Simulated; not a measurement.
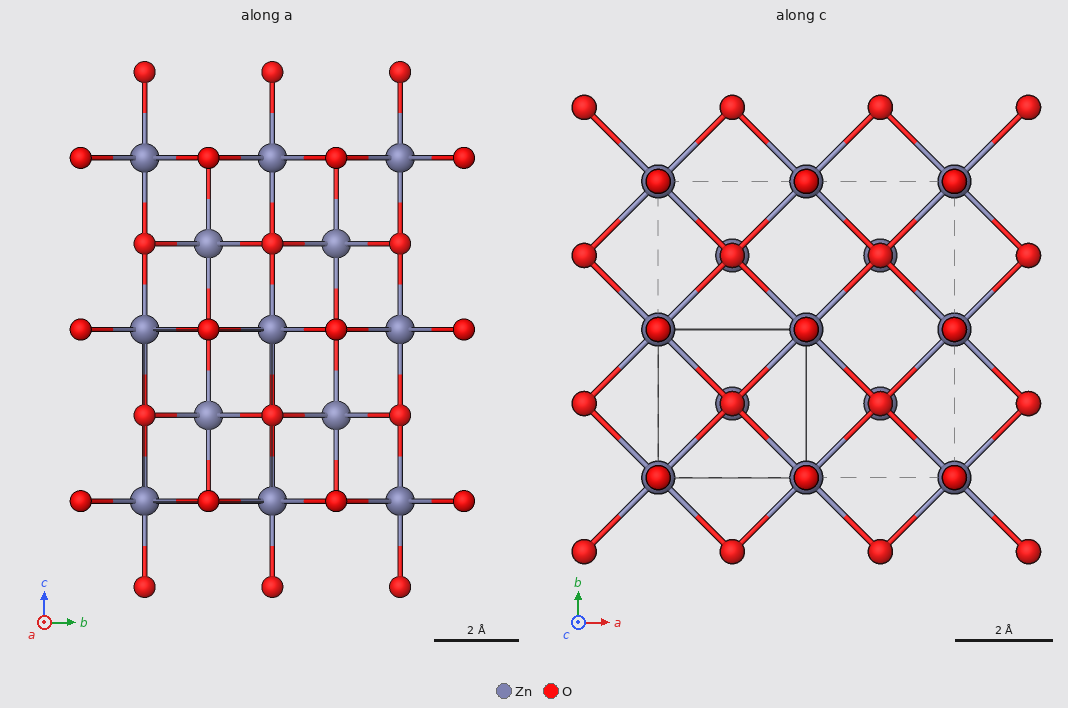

Structure drawing (ball-and-stick), viewed along the a axis and along the c axis. The conventional unit cell (solid box) is repeated to 2×2×2 cells. Some neighbours outside the box are added.

ZnO, space group I4/mmm (No. 139), a = 3.07 Å, b = 3.07 Å, c = 4.12 Å, α = 90.00°, β = 90.00°, γ = 90.00°.

Computational set-up: DFT LDA, scalar-relativistic, plane waves, PAW, a 420 eV plane-wave basis, k-points about 0.21 Å⁻¹ apart, Gaussian smearing of 0.05 eV, no spin polarisation.

How large a gap does the method give, if there is one?

A semiconductor at this level, with a gap of 0.81 eV on the k-mesh (the true edges may lie between mesh points, so the gap can be somewhat smaller).

How far is the cell from zero pressure?

The computed pressure is -6.3 GPa (stretched: it would shrink). The stress isn't hydrostatic: its largest component is 7.7 GPa in size.

It goes back to a structure listed in the Materials Project. The cell was then strained or its atoms displaced on purpose. It went into a calculation with the program.

At this level of theory the cell isn't at rest (stretched, at -6 GPa), so its distances can differ from those at equilibrium, the more so the softer the solid.

Run time: the LDA single point behind this (2 atoms in its input) needed 2.3 s (wall time) on one thread (processor not recorded). The program was a development build.
